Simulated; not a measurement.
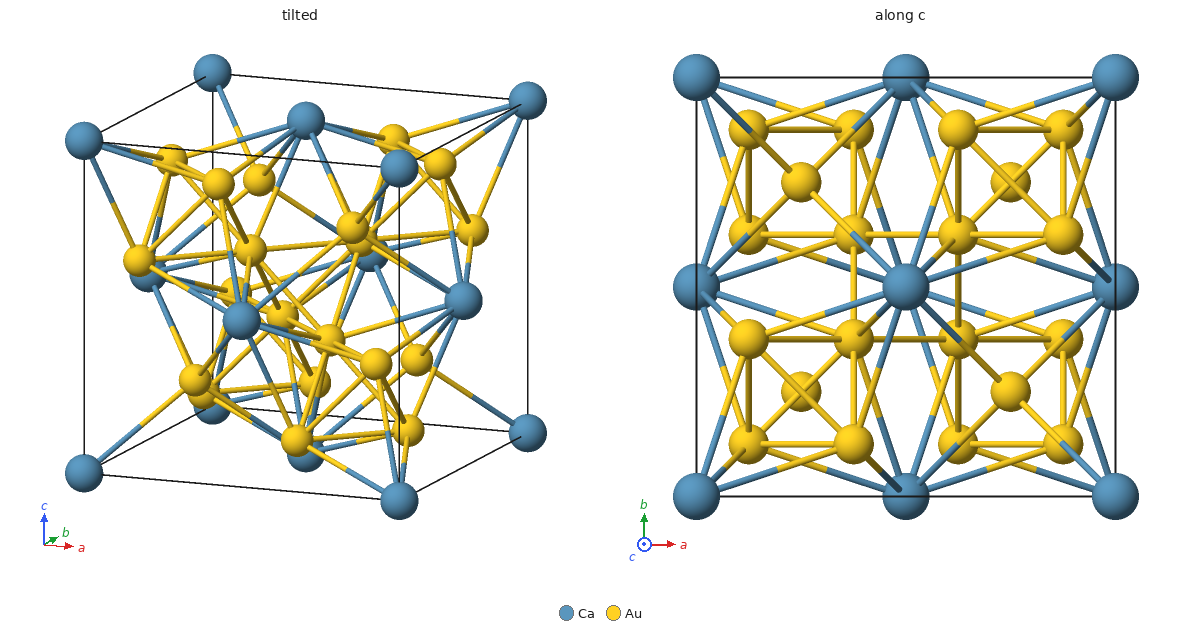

The crystal in a ball-and-stick representation, seen slightly off an axis and along the c axis. Atoms at the boundary of the conventional unit cell (the box) are drawn once for each face, edge or corner they touch. Cell: a = 7.86 Å, b = 7.86 Å, c = 7.86 Å, α = 90.00°, β = 90.00°, γ = 90.00°.

Provenance: a structure as deposited in the Crystallography Open Database. Earlier steps of the study may have refined or changed the cell and positions. An electronic-structure calculation with the program was run on it.

Describe the crystal.

Formula: CaAu$_{5}$. It is face-centred cubic, space group F-43m (No. 216). It has 24 atoms to the cell (4 Ca, 20 Au). Ca is linked to 16 Au at about 3.3 to 3.4 Å. The bonds build a three-dimensional framework.

Level of theory and settings: unnamed code, DFT PBEsol, scalar-relativistic, plane waves, PAW, wavefunction cutoff 420 eV, k-points about 0.17 Å⁻¹ apart, Gaussian smearing of 0.1 eV, no spin polarisation.

How large a gap does the method give, if there is one?

No gap: in this calculation bands cross the Fermi level.

What are the atomic charges by Bader's partition?

Ca +1.46 e; Au -0.32 to -0.28 e.

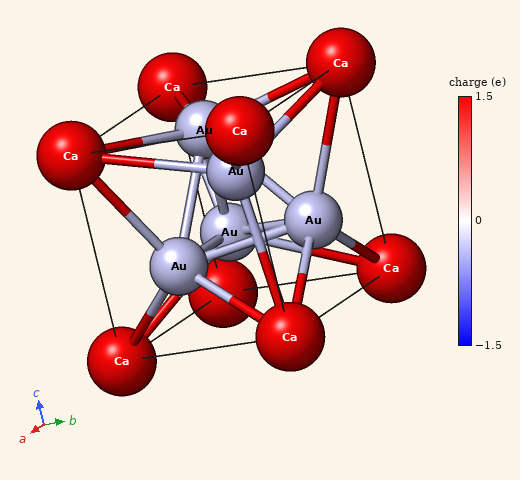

The atoms coloured by those charges. The run's cell of 6 atoms is drawn, so axes and origin can differ from the first picture.

Is this an equilibrium geometry for the method given?

No. The largest force is 0.02 eV/Å. The pressure is -5.9 GPa, so the cell would contract.

Time and hardware: the PBEsol single point behind this (6 atoms in its input) took 2.7 min of wall time on one thread of Arm Neoverse V1. Launch command: `dft run input.yaml --threads 1 --pin off --max-ram 2560MiB --backend cpu --events-out ev --progress --plain --runs-dir out`. The host was shared, so the time is rough. The program was a development build.
